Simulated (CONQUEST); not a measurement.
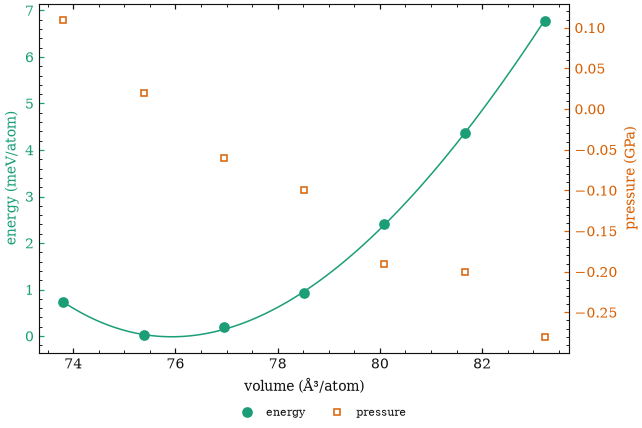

The plot gives the computed energy and pressure against volume for K, space group Im-3m (No. 229).

Cell as given: a = 5.395 Å, b = 5.395 Å, c = 5.395 Å, α = 90.00°, β = 90.00°, γ = 90.00°; 2 atoms.

Computed with CONQUEST 1.3: DFT in numerical atomic orbitals with pseudopotentials, no spin polarisation; energies at scaled volumes of the given cell, shape and fractions fixed, counted from the fit's minimum, third-order Birch-Murnaghan fit. Level: PBE.

- k mesh: 5×5×5
- occupations: Fermi–Dirac
- smearing width: 0.05 eV
- potentials: PseudoDojo NC PBE
- program settings: basis DZP, grid points 60,60,60

Q: Give the fitted equation-of-state parameters.

A: A third-order Birch–Murnaghan fit gives V0 = 75.93 Å³/atom, B0 = 3.8 GPa and B′ = 5.5.

Q: Read off the course of the pressure.

A: It falls from 0.11 GPa at volume 73.81 Å³/atom to −0.28 GPa at 83.23 Å³/atom, and changes sign near 75.8 Å³/atom.

Timing: the PBE equation of state behind this needed 4.3 min of wall time on one thread of Intel Xeon 6975P-C (Granite Rapids). The host was shared with other jobs.
